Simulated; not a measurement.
System: Bi₂Te₃, space group R-3m (No. 166), 5 atoms in the primitive cell; unstrained, a = 4.386 Å, c = 30.497 Å (hexagonal axes). The cell is strained along z by the value listed, with the other lengths fixed. The atoms keep their fractional positions. Computed with an electronic-structure code: PBEsol, built-in PAW, no spin polarisation, no spin-orbit coupling, 6×6×6 k mesh, 420 eV cutoff.

At 0 % the lowest conduction levels at the points plotted lie 0.24 eV (Γ), 0.54 eV (L), 0.82 eV (F) and 0.82 eV (Z) above the valence top at Γ.

How does each level move from −2 % to +4 %?

Answer. Γ rises by 0.21 eV, L stays within 0.01 eV, F falls by 0.33 eV and Z rises by 0.15 eV. The lowest is the one at Γ, over the whole range, so among these points the gap stays direct.

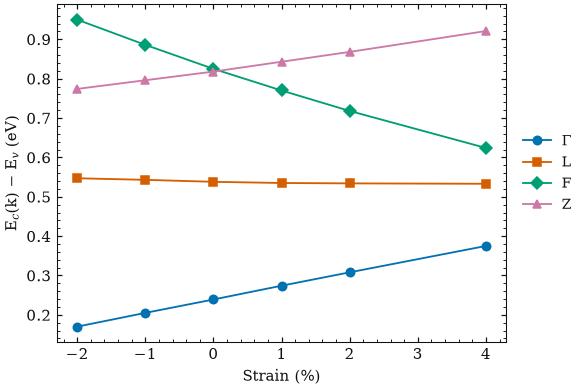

Lowest conduction level at each named k point, counted from the valence-band top at Γ.

| strain | Γ (eV) | L (eV) | F (eV) | Z (eV) | gap on the mesh (eV) |
| --- | --- | --- | --- | --- | --- |
| −2 % | 0.17 | 0.55 | 0.95 | 0.77 | 0.17 |
| −1 % | 0.21 | 0.54 | 0.89 | 0.80 | 0.20 |
| 0 % | 0.24 | 0.54 | 0.82 | 0.82 | 0.24 |
| +1 % | 0.27 | 0.54 | 0.77 | 0.84 | 0.27 |
| +2 % | 0.31 | 0.53 | 0.72 | 0.87 | 0.31 |
| +4 % | 0.38 | 0.53 | 0.62 | 0.92 | 0.37 |

Spin-orbit coupling is left out, which matters for Bi and Te and can close so small a gap. The PAW data sets were made with another functional. With spin-orbit coupling the bands at Γ invert, which makes this a topological insulator.

Time and hardware: 6 timed runs behind this (PBEsol band structure; inputs of 5 atoms) needed 35 to 54 s of wall time each (median 38 s), on 2 threads of Intel Xeon at 2.5 GHz (Skylake/Cascade Lake). Launch command: `dft run input.yaml --threads 2 --pin off --max-ram 5632MiB --backend cpu --events-out ev --progress --plain --runs-dir out`. The hosts were shared, so the times are rough. The program was a development build.
